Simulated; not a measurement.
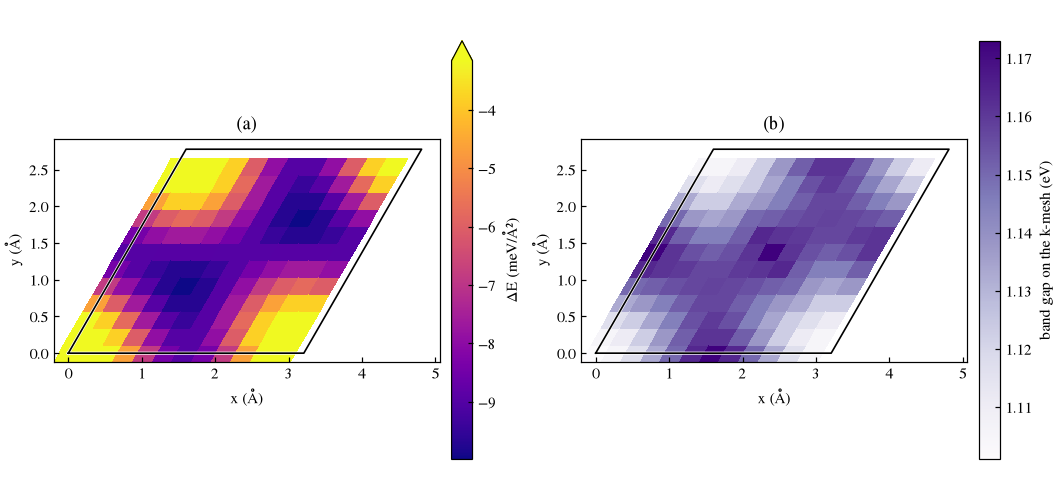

WSe₂ (P-6m2, No. 187; 6 atoms in the cell). 
- Gamma surface: rigid slide across a plane, one fault a cell; the plane is (0 0 1) of the conventional cell, and the faces at the cut hold Se and Se.
- Places are given modulo a cell vector. The map is drawn in real space over the plane of the slide.
- Nothing is relaxed (rigid halves, spacing across the cut fixed).
- The scan uses a 12 × 12 grid; 19 points were computed and 125 follow by symmetry.
- Energies: meV/Å², counted from the perfect crystal.
- All numbers below come from DFT LDA+D3(BJ), scalar-relativistic, plane waves, PAW. Settings: cutoff 420 eV, k-mesh 10×10×2 in the order of the run's cell vectors, gaussian smearing 0.05 eV, no spin polarisation.

Panel (a) is the energy; panel (b) is the computed band gap on the k-mesh, in eV.

Drawn: one coloured cell a grid point, the outline of one cell of the plane, one colour for all values above the top of the scale.

How does the band gap on the k-mesh vary over the map, and what is it at the lowest grid point?

It runs from 1.10 eV at (0/12, 0/12) of the cell vectors to 1.17 eV at (0/12, 6/12) of the cell vectors. At the lowest grid point, (4/12, 4/12) of the cell vectors, it is 1.16 eV.

```tsv
slide along a2 ↓, slide along a1 →	0/12	1/12	2/12	3/12	4/12	5/12	6/12	7/12	8/12	9/12	10/12	11/12
11/12	1.10	1.10	1.11	1.12	1.14	1.15	1.16	1.16	1.15	1.14	1.12	1.11
10/12	1.12	1.11	1.12	1.12	1.13	1.15	1.16	1.16	1.16	1.15	1.13	1.12
9/12	1.13	1.12	1.12	1.13	1.14	1.15	1.15	1.16	1.16	1.15	1.15	1.14
8/12	1.15	1.14	1.13	1.14	1.15	1.15	1.16	1.16	1.16	1.16	1.16	1.15
7/12	1.16	1.15	1.15	1.15	1.15	1.16	1.16	1.16	1.16	1.16	1.16	1.16
6/12	1.17	1.16	1.16	1.15	1.16	1.16	1.17	1.16	1.16	1.15	1.16	1.16
5/12	1.16	1.16	1.16	1.16	1.16	1.16	1.16	1.16	1.15	1.15	1.15	1.15
4/12	1.15	1.15	1.16	1.16	1.16	1.16	1.16	1.15	1.15	1.14	1.13	1.14
3/12	1.13	1.14	1.15	1.15	1.16	1.16	1.15	1.15	1.14	1.13	1.12	1.12
2/12	1.12	1.12	1.13	1.15	1.16	1.16	1.16	1.15	1.13	1.12	1.12	1.11
1/12	1.10	1.11	1.12	1.14	1.15	1.16	1.16	1.15	1.14	1.12	1.11	1.10
0/12	1.10	1.10	1.12	1.13	1.15	1.16	1.17	1.16	1.15	1.13	1.12	1.10
```

PAW datasets: the set soft_1.

Run time: the run behind this (6 atoms in its input) took 15 min on 2 threads of Arm Neoverse N1. The command was `dft run input.yaml --threads 2 --pin off --max-ram 4096MiB --backend cpu --events-out ev --progress --plain --runs-dir out`. The host was shared with other jobs. The program was a development build.
